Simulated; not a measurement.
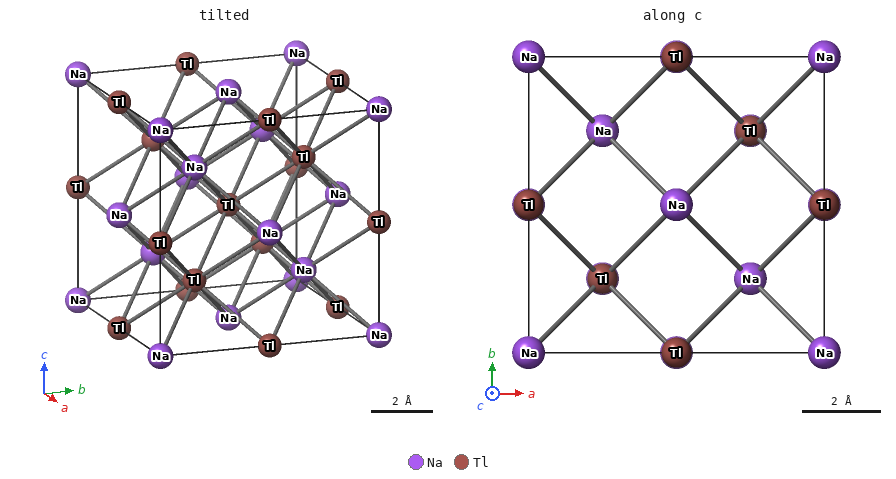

Structure drawing (ball-and-stick), viewed slightly off an axis and along the c axis. The parallelepiped is the conventional unit cell.

NaTl, space group Fd-3m (No. 227), a = 7.678 Å, b = 7.678 Å, c = 7.678 Å, α = 90.00°, β = 90.00°, γ = 90.00°. The cell started as a structure as deposited in the Crystallography Open Database. Earlier steps of the study may have refined or changed the cell and positions. It went into a calculation with the program.

This one geometry was computed with an electronic-structure code (DFT, plane waves, PAW) at four levels of theory: r2SCAN, PBE, PBEsol and PBE with spin-orbit coupling.

### How does the band gap change with the level of theory?

All levels give a metal.

### Collect the results in a table.

| level | cutoff (eV) | k-mesh of the run's cell | gap (eV) | pressure (GPa) |
| --- | --- | --- | --- | --- |
| r2SCAN | 500 | 10×10×10 | metal | -1.5 |
| PBE | 420 | 10×10×10 | metal | 0.0 |
| PBEsol | 420 | 10×10×10 | metal | -1.5 |
| PBE with spin-orbit coupling | 420 | 10×10×10 | metal | -0.3 |

Gaps are taken on the k-mesh, the band path or extra points of each run.

Wall times with 4 atoms in the input: PBE single point, 40 s; PBEsol single point, 45 s; r2SCAN single point, 69 s; PBE single point with spin-orbit coupling, 79 s. They ran on one thread of Arm Neoverse V2. Each time covers all that its run computed. The hosts were shared, and the program was a development build.
